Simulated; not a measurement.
## Single-point calculation, with input and output: Ag

System: Ag (P6₃/mmc, 2 atoms in the cell).
Method: DFT, PBE, dispersion d3bjatm, plane waves, PAW, no spin polarisation.

The structure derives from a Materials Project entry.

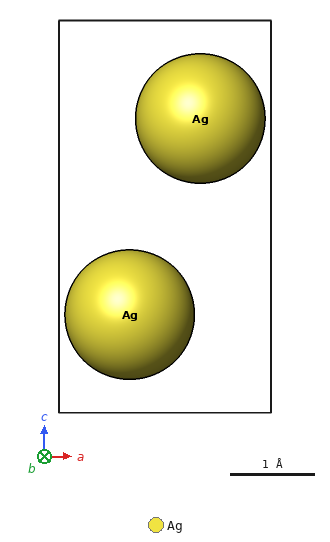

Figure 1. The structure as given in the input (spheres-only view of the cell of the calculation, along the b axis).

### Summary

| quantity | value |
| --- | --- |
| outcome | converged |
| space group (tolerance 0.01 Å) | P6₃/mmc (194) |
| electrons treated | 38 |
| free energy | −15182.1266 eV |
| Fermi energy | 16.769 eV |
| gap on the k-point mesh | none (metallic) |
| pressure | −2.34 GPa |
| largest force (length of the vector) | under 0.001 eV/Å |
| hardware | 1 thread of an Arm (aarch64) CPU, shared host |
| wall time | 30 s (CPU time 19 s; the host was busy) |
| peak memory | 0.44 GiB |

Settings chosen away from the usual ones: hamiltonian.dispersion set to d3bjatm; scf.occupations.method set to fermi_dirac (from gaussian); scf.mixing.preconditioner set to resta.

### The input
```yaml
crystal:
  lattice:
    - [2.9345933425, 0.0, 0.0]
    - [-1.4672966713, 2.5414323844, 0.0]
    - [0.0, 0.0, 4.7019498491]
  atoms:
    - { symbol: Ag, position: [0.3333333333, 0.6666666667, 0.25] }
    - { symbol: Ag, position: [0.6666666667, 0.3333333333, 0.75] }
basis:
  ecutwfc: 420
kpoints:
  mp_grid: { grid: [21, 21, 12] }
hamiltonian:
  xc: pbe
  dispersion: d3bjatm
scf:
  occupations: { method: fermi_dirac, width: 0.1 }
  mixing: { preconditioner: resta }
output:
  forces: true
  eigenvalues: true
  stress: true
```

Launched with:
```bash
dft run input.yaml --threads 1 --pin off --max-ram 1331MiB --backend cpu --events-out ev --progress --plain --runs-dir out
```

### Log
```
Engine: dft, aarch64-unknown-linux-gnu
Pseudopotentials: kind: paw
Pseudopotential: Ag, paw, valence charge 19, recommended cutoff 420 eV (normal), Ag.paw
Functional definition: PBE
  parameter kappa = 0.804
  parameter beta = 0.06672455060314922
  exchange = pbe_x(kappa = kappa, mu = beta*pi^2/3)
  correlation = pbe_c(beta = beta)
Crystal: 2 atoms, lattice volume = 35.067 Å³
Basis set: ecut = 420 eV, 687 PW (Γ), exchange–correlation on 40×40×64 points (8 copies of the dense FFT grid, shifted against one another)
Bands: 23, of which v1, the nominal top of the filled ones, is band 19 counted from 1 (18 counted from 0)
Symmetry: 24 space group operations
Space group: P63/mmc (ITA 194), of the structure as read, at distance tolerance 3.3e-5 Å
k-points: 336 of 5292
Non-local potential: Ag, projectors of the file, l = 0: 3, l = 1: 2, l = 2: 2, l = 3: 1
PAW form: soft (Blöchl's): semilocal exchange-correlation on the pseudo side does not see the compensation charge
PAW one-centre angular grid: Ag, 590 points (default); XC on 64 Gauss nodes
Initial density: superposition of atomic densities (neutral atoms: chi_scale 0, normalization atom), corrected by the library's trained network
Initial wavefunctions: pseudopotential atomic-orbital guess
Functional: x = pbe(κ = 0.804, μ = 0.2195149727645171), c = pbe(β = 0.06672455060314922)
SCF iter   1: F=—  HF=-15182.125657 eV  |F-HF|=—  |Δ(HF+E_count)|=         —  Δρ=1.26e-3  dr2=1.47e-4  ethr=1.77e-3  ⟨swp⟩=4.5  Hψ=28321  notcnv=0
preconditioner: resta → none: no Penn estimate of ε∞ (the spectrum reads as a metal's), so the residual is mixed unfiltered; type scf.mixing.eps_inf to filter at a value of your own  [metal: Δε(μ)=0.014 eV  Ē_g=11.124 eV  σ=0.100 eV  W_gap=0.04  ℏωp=29.4 eV]
SCF iter   2: F=—  HF=-15182.126490 eV  |F-HF|=—  |Δ(HF+E_count)|=   8.34e-4  Δρ=6.60e-4  dr2=3.54e-5  ethr=3.86e-7  ⟨swp⟩=2.4  Hψ=17095  notcnv=0
SCF iter   3: F=—  HF=-15182.126589 eV  |F-HF|=—  |Δ(HF+E_count)|=   9.85e-5  Δρ=2.66e-4  dr2=1.93e-5  ethr=9.31e-8  ⟨swp⟩=2.0  Hψ=12371  notcnv=0
iter 4 did not close the SCF: its close was put off for the readings that it lacked (scf_convergence_deferred on its scf_iter line)
SCF iter   4: F=-15182.126585 eV  HF=-15182.126585 eV  |F-HF|=2.49e-8  |Δ(HF+E_count)|=   3.50e-6  Δρ=2.03e-5  dr2=7.67e-8  ethr=5.08e-8  ⟨swp⟩=2.1  Hψ=11359  notcnv=0
iter 5 did not close the SCF: its close was put off for the readings that it lacked (scf_convergence_deferred on its scf_iter line)
SCF iter   5: F=-15182.126585 eV  HF=-15182.126585 eV  |F-HF|=2.13e-9  |Δ(HF+E_count)|=   2.84e-8  Δρ=3.44e-6  dr2=1.58e-9  ethr=2.02e-10  ⟨swp⟩=2.3  Hψ=13175  notcnv=0
SCF iter   6: F=-15182.126585 eV  HF=-15182.126585 eV  |F-HF|=3.64e-11  |Δ(HF+E_count)|=   2.47e-9  Δρ=6.80e-7  dr2=5.33e-11  ethr=4.16e-12  ⟨swp⟩=1.4  Hψ=22269  notcnv=0
SCF 1 converged in 6 iterations: F = -15182.126585 eV  dr2 = 5.33e-11
  greatest PAW one-centre occupation: 1.000 electrons in one spin orbital (limit 2), on the Ag atom at site 1 (counted from 0), in its partial waves of l = 0
SCF converged after 6 iterations
Free energy (F): -15182.126585 eV
Harris-Foulkes:  -15182.126585 eV  (|F-HF|=3.64e-11)
Internal energy: -15182.107563 eV  (E = F + TS)
E sigma→0 (E₀):  -15182.117074 eV
Entropy (-TS):   -0.019022 eV (-9.511 meV/atom)
Fermi energy:    16.769294 eV
--- Per-component energies (eV) ---
  E_band       = -488.583937
  E_kinetic    = 1054.502750
  E_local      = -4475.953760  (includes V_loc(G=0)·N_el)
  E_nonlocal   = 159.986637
  E_hartree    = 2032.818967
  E_xc         = -369.737493
  E_vxc        = -469.799474  (∫ρ·V_xc dr)
  E_paw        = -7803.982977  (= ΣΔE_a)
  E_vpaw       = -822.959155  (= ΣTr[D̂ρ^β])
  E_aug_tail   = 0.000655  (compensation charges beyond the density's cutoff)
  E_ewald      = -5778.715388
  E_disp       = -1.026953  (pairwise vdW)
  E_smearing   = -0.019022  (= −TS)
  E_closure    = -0.000000  (closes the sum)
  Σ components = -15182.126585   (vs F -15182.126585, Δ=0.00e0)
--- Forces (eV/Å), atoms counted from 1 ---
  atom   1  Ag     0.00000000    -0.00000000    -0.00000000
  atom   2  Ag    -0.00000000     0.00000000     0.00000000
  max |Σ_I F_I| component: 2.31e-18 eV/Å
--- Stress (GPa, compression-positive) ---
       -3.123722      -0.000000       0.000000
       -0.000000      -3.123722       0.000000
        0.000000       0.000000      -0.770517
  P = ⅓ Tr σ = -2.3393 GPa (-23.393 kbar)
--- Band table (eV; the first three rows and the last of 336) ---
  k-point 0: bands = ["-75.1456", "-75.1292", "-38.7010", "-38.5714", "-38.5714", "-38.5463", "-38.5463", "-38.5455", "9.1604", "10.5339", "12.1266", "12.1403", "12.1403", "12.3846", "12.3846", "12.6378", "12.6378", "13.6765", "13.6765", "16.5474", "20.4433", "32.0689", "34.2851"]
  k-point 1: bands = ["-75.1453", "-75.1295", "-38.6984", "-38.5710", "-38.5710", "-38.5482", "-38.5467", "-38.5467", "9.2158", "10.5466", "12.1138", "12.1189", "12.1189", "12.3681", "12.3681", "12.6820", "12.6820", "13.6725", "13.6725", "16.1689", "20.9130", "32.0107", "34.1546"]
  k-point 2: bands = ["-75.1445", "-75.1303", "-38.6907", "-38.5697", "-38.5697", "-38.5561", "-38.5480", "-38.5480", "9.3790", "10.5819", "12.0753", "12.0753", "12.0795", "12.3225", "12.3225", "12.7923", "12.7923", "13.6579", "13.6579", "15.3511", "22.0048", "31.8558", "33.8242"]
  k-point 335: bands = ["-75.1272", "-75.1272", "-38.6668", "-38.6668", "-38.6316", "-38.6316", "-38.5748", "-38.5748", "11.2649", "11.2649", "11.6818", "11.6818", "12.2245", "12.2245", "12.7624", "12.7624", "13.7076", "13.7076", "20.6698", "20.6698", "22.1893", "22.1893", "22.3847"]
```

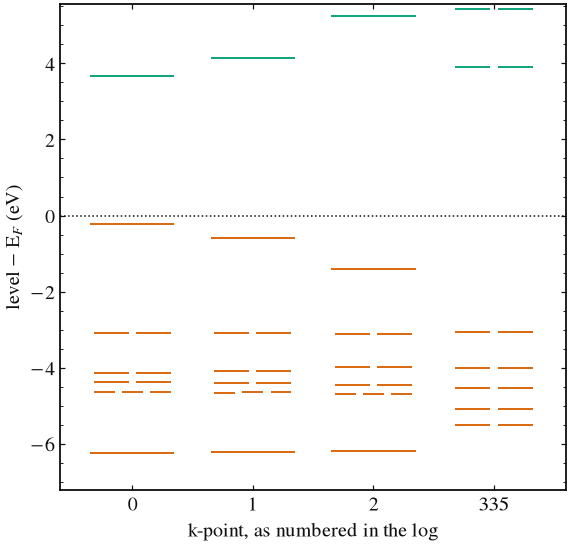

Figure 2. Kohn–Sham levels near the Fermi level (dotted) at the few k-points that the log prints; levels within 0.02 eV of each other stand side by side. The system is metallic on the full mesh.
